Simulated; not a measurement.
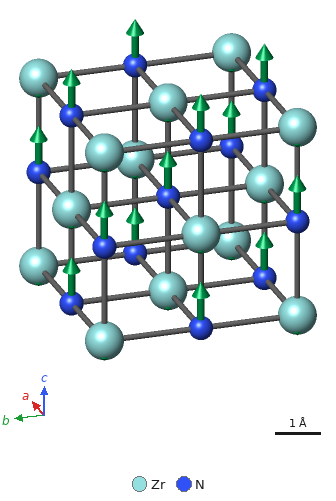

The lowest optical mode of solid ZrN relaxed at −1 GPa, space group Fm-3m (No. 225), at the zone centre. The green arrows are the displacements of the atoms (eigenvector over the root of the mass), of arbitrary overall length and sign. The picture is a ball-and-stick view of the conventional cell (4 times the calculation's cell), seen from a free direction. Lengths and directions refer to the drawn axes.

The calculation used DFT PBE, scalar-relativistic, plane waves, PAW.

Input
```yaml
crystal:
  lattice:
    - [0.0, 2.300939944, 2.300939944]
    - [2.300939944, 0.0, 2.300939944]
    - [2.300939944, 2.300939944, 0.0]
  atoms:
    - { symbol: Zr, position: [0.0, 0.0, 0.0] }
    - { symbol: "N", position: [0.5, 0.5, 0.5] }
basis:
  ecutwfc: 420
kpoints:
  mp_grid: { grid: [16, 16, 16] }
hamiltonian:
  xc: pbe
scf:
  occupations: { method: fermi_dirac, width: 0.15 }
output:
  eigenvalues: true
phonons:
  method: dfpt
  eigenvectors: true
```

Command:
```bash
dft run input.yaml --threads 1 --pin off --max-ram 3072MiB --backend cpu --events-out ev --progress --plain --runs-dir out
```

The frequencies depend somewhat on the k-mesh and the smearing.

Is the structure stable against all modes at this point?

Answer. Yes: this softest mode has a real frequency, and so have all others here. That speaks for this wave vector alone: the rest of the zone isn't judged here. This is the T₁u mode (triply degenerate; one member of the set is drawn) at 14.1 THz, the only optical level, infrared-active by symmetry. The N sublattice moves against the Zr sublattice, along c; it stretches short N–Zr bonds (2.30 Å); the kinetic energy is shared as N 87 %, Zr 13 %. In this calculation the crystal has no gap, so free carriers would screen its infrared response.

Cost: the PBE phonon run behind this took 34 s on one thread of Arm Neoverse V1, with a peak memory of 0.64 GiB. The host was shared, and the program was a development build.
